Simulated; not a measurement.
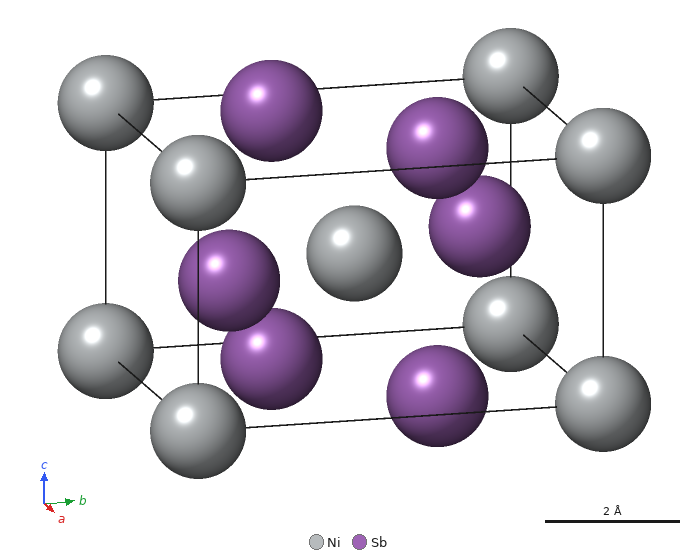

Shown here is a spheres-only view of the crystal, taken slightly off an axis. The box is the conventional unit cell; atoms on or close to its faces, edges and corners are drawn wherever they repeat.

Question: Read off the composition.

Answer: NiSb$_{2}$. The cell holds 2 Ni, 4 Sb, counting shared atoms by their share.

Question: Identify the Bravais lattice.

Answer: Primitive orthorhombic.

Question: Which space group does it belong to?

Answer: Pnnm (No. 58), with Ni on 2a and Sb on 4g.

The structure comes from a structure as deposited in the Crystallography Open Database. Earlier steps of the study may have refined or changed the cell and positions. The program was used for an electronic-structure calculation on it.

Time and hardware: the PBEsol single point behind this (6 atoms in its input) took 68 s of wall time on one thread of Arm Neoverse V1, with a peak memory of 0.65 GiB. The host was shared with other jobs. The program was a development build.
